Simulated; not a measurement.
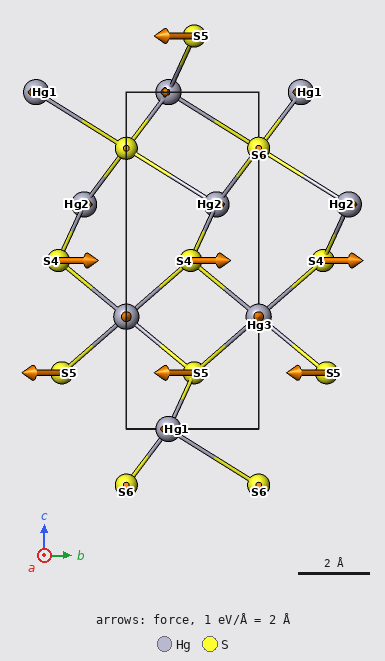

Starting geometry of a crystal of HgS (a generated structure, set up in P3_121) (coarse preliminary run) with the computed forces as orange arrows. A ball-and-stick model of the cell of the calculation, seen along the a axis.

Case: Te → S on all its sites, cell and atoms relaxed.

Theory: DFT PBE, scalar-relativistic, plane waves, PAW.

Input file:
```yaml
crystal:
  lattice:
    - [4.3316808833, 0.0, 0.0]
    - [-2.1658404417, 3.751345686, 0.0]
    - [0.0, 0.0, 9.5470709015]
  atoms:
    - { symbol: Hg, position: [0.3186779444, 0.3186779444, 0.0] }
    - { symbol: Hg, position: [0.0, 0.6813220556, 0.6666666667] }
    - { symbol: Hg, position: [0.6813220556, 0.0, 0.3333333333] }
    - { symbol: S, position: [0.486601704, 0.486601704, 0.5] }
    - { symbol: S, position: [0.0, 0.513398296, 0.1666666667] }
    - { symbol: S, position: [0.513398296, 0.0, 0.8333333333] }
basis:
  ecutwfc: 420
kpoints:
  mp_grid: { grid: [6, 6, 2] }
hamiltonian:
  xc: pbe
scf:
  occupations: { method: gaussian, width: 0.1 }
output:
  forces: true
  stress: true
  eigenvalues: true
relax:
  adjacent_minimum: "off"
  f_tol: 0.05
  max_steps: 60
  cell: { stress_tol: 0.5 }
```

Launched with:
```bash
dft run input.yaml --threads 1 --pin off --max-ram 2560MiB --backend cpu --events-out ev --progress --plain --runs-dir out
```

Q: What follows when this structure is relaxed?

A: It isn't relaxed: the largest force vector, on S atoms, is 0.67 eV/Å. The final displacements follow the starting forces only in part (cosine between the two patterns 0.76). Over 5 accepted moves (6 points after the start) the energy falls by 51.3 meV per atom. Largest force component: 0.67 eV/Å at the start, 0.0097 eV/Å at the end. The pressure goes from −3.27 to −0.04 GPa. At 1 point the geometry stayed and the basis and grid were re-selected for the new cell (energy shift of 0.3 meV per atom at most each time). The largest moves relative to the cell, 0.39 Å, are those of Hg1, Hg2 and Hg3. Hg1 goes along [−1 −1 0]. By element the largest moves are Hg 0.39 Å, S 0.29 Å. Cell: a = b 4.332 → 4.439 Å (+2.5 %), c 9.547 → 9.811 Å (+2.8 %). Volume +7.9 %. Near-neighbour distances that change, for instance: Hg1–S5 3.076 → 3.457 Å, Hg1–S5 (another image) 2.513 → 2.376 Å. Among the angles between lasting bonds that change: S4–Hg3–S5 167.7° → 178.3°. The space group stays P3_121 (No. 152). The run took 16 s on 1 thread of AMD EPYC 9R45 96-Core Processor (Zen 5), with other jobs on the host, peak memory 0.48 GiB.
